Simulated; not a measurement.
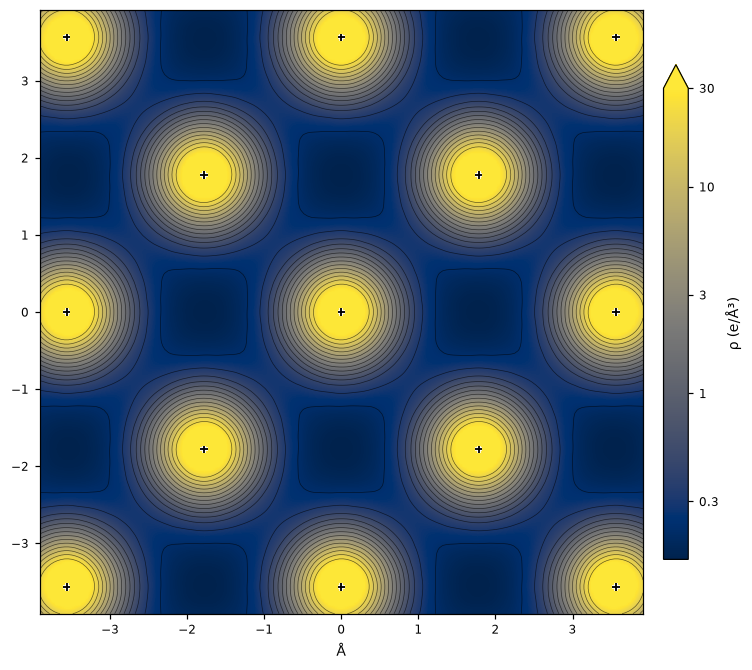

The valence charge density (pseudo) on a plane through atoms (crosses mark nuclei in the plane).

The calculation used an electronic-structure code, DFT PBEsol, scalar-relativistic, plane waves, PAW.

Candidates:
A. LuH$_{3}$, a = 4.94 Å, b = 4.94 Å, c = 4.94 Å, α = 90.00°, β = 90.00°, γ = 90.00°. Space group Fm-3m; a generated structure, not necessarily the stable one.
B. Cu, a = 3.56 Å, b = 3.56 Å, c = 3.56 Å, α = 90.00°, β = 90.00°, γ = 90.00°. Space group Fm-3m; computed without spin polarisation.

> Which candidate gave the map?

Candidate B: Cu on the (001) plane of the conventional cell, which holds Cu. Cu–Cu (2.52 Å): ρ at the midpoint is about 0.29 e/Å³.

Time and hardware: of two timed runs behind this (PBEsol cell relaxation), the shorter needed 9.7 s of wall time and the longer 12 s, on one thread of Arm Neoverse V2 or Intel Xeon 6975P-C (Granite Rapids). Shared hosts; development build.
